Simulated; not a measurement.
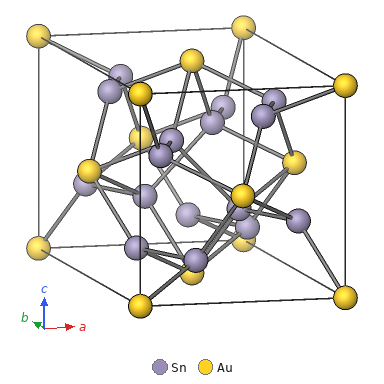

System: Sn₄Au, space group Ccce (No. 68). The picture shows the conventional cell.

Structure:
```
Sn Au
1.0
     3.24689   -5.98278    0.00000
     3.24689    5.98278    0.00000
     0.00000    0.00000    6.56704
Sn Au
8 2
Direct
  0.46654 0.20454 0.83274
  0.53346 0.79546 0.83274
  0.96654 0.70454 0.66726
  0.79546 0.53346 0.16726
  0.70454 0.96654 0.33274
  0.20454 0.46654 0.16726
  0.29546 0.03346 0.33274
  0.03346 0.29546 0.66726
  0.00000 0.00000 0.00000
  0.50000 0.50000 0.50000
```

How it was computed, with an electronic-structure code: volume and cell lengths of one structure relaxed by several density functionals; plane waves with PAW datasets, Γ-centred k mesh. All runs: no spin polarisation.

occupations Gaussian; smearing width 0.1 eV.

The space group named is that of the starting cell.

What does the calculation give for the volume by functional? The cases: PBEsol; PBE+D3(BJ); PBE.

PBEsol gives 24.92 Å³/atom, PBE+D3(BJ) 25.19 Å³/atom and PBE 26.39 Å³/atom.

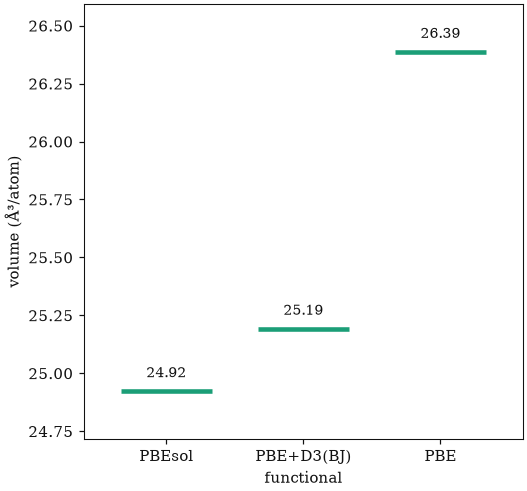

Wall time of the runs with 10 atoms in the input, where recorded: PBE cell relaxation, 3 min; PBE+D3(BJ) cell relaxation, 3.1 min; PBEsol cell relaxation, 3.7 min. They ran on 2 threads of Intel Xeon Platinum 8259CL (Skylake/Cascade Lake). Each time covers all that its run computed. The hosts were shared with other jobs. The program was a development build.
